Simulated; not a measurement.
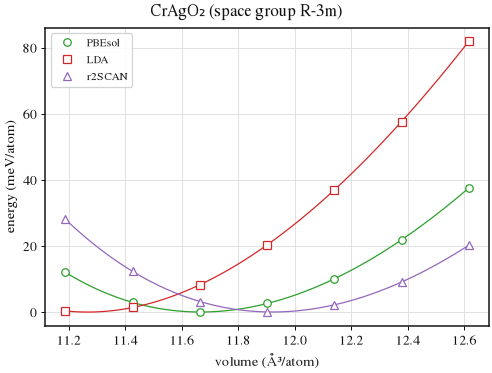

The figure shows the energy against volume, with one curve for each functional, for CrAgO₂ (space group R-3m).

Computed with an electronic-structure code: plane-wave DFT, collinear spins; energies at scaled volumes of the given cell, shape and fractions fixed, counted from the fit's minimum, third-order Birch-Murnaghan fit. All runs: collinear spin.

- k mesh: 10×10×10
- occupations: Fermi–Dirac
- smearing width: 0.05 eV
- potentials: built-in PAW

Settings that differ: PBEsol: density cutoff 1680 eV, wave cutoff 420 eV; LDA: density cutoff 1680 eV, wave cutoff 420 eV; r2SCAN: density cutoff 2000 eV, wave cutoff 500 eV.

Question: Order the curves by fitted equilibrium volume, smallest first.

Answer: LDA 11.267, PBEsol 11.667, r2SCAN 11.921 Å³/atom.

Question: Order the curves by fitted bulk modulus, smallest first.

Answer: r2SCAN 177.3, PBEsol 180.7, LDA 201.7 GPa.

Note: state may lie high (r2SCAN); the atomic fractions, and in a volume scan the shape, are frozen while scaling, which makes layered, chain and framework solids too stiff.

The computed values:

PBEsol:
```
volume (Å³/atom)  energy (meV/atom)
           11.19              12.01
           11.43               2.92
           11.66               0.00
           11.90               2.57
           12.14              10.04
           12.38              21.83
           12.62              37.50
```

LDA:
```
volume (Å³/atom)  energy (meV/atom)
           11.19               0.35
           11.43               1.38
           11.66               8.25
           11.90              20.29
           12.14              36.94
           12.38              57.59
           12.62              81.88
```

r2SCAN:
```
volume (Å³/atom)  energy (meV/atom)
           11.19              28.02
           11.43              12.27
           11.66               3.17
           11.90               0.01
           12.14               2.17
           12.38               9.08
           12.62              20.23
```

Wall time of the runs with 4 atoms in the input: LDA single point (7 runs), 7.7 to 11 s each; PBEsol single point (7 runs), 8.6 to 12 s each; r2SCAN single point (7 runs), 18 to 21 s each; LDA equation of state, 66 s; PBEsol equation of state, 69 s; r2SCAN equation of state, 2.2 min. They ran on 2 threads of AMD EPYC 7R43 (Zen 3). Each time covers all that its run computed. The hosts were shared, and the program was a development build.
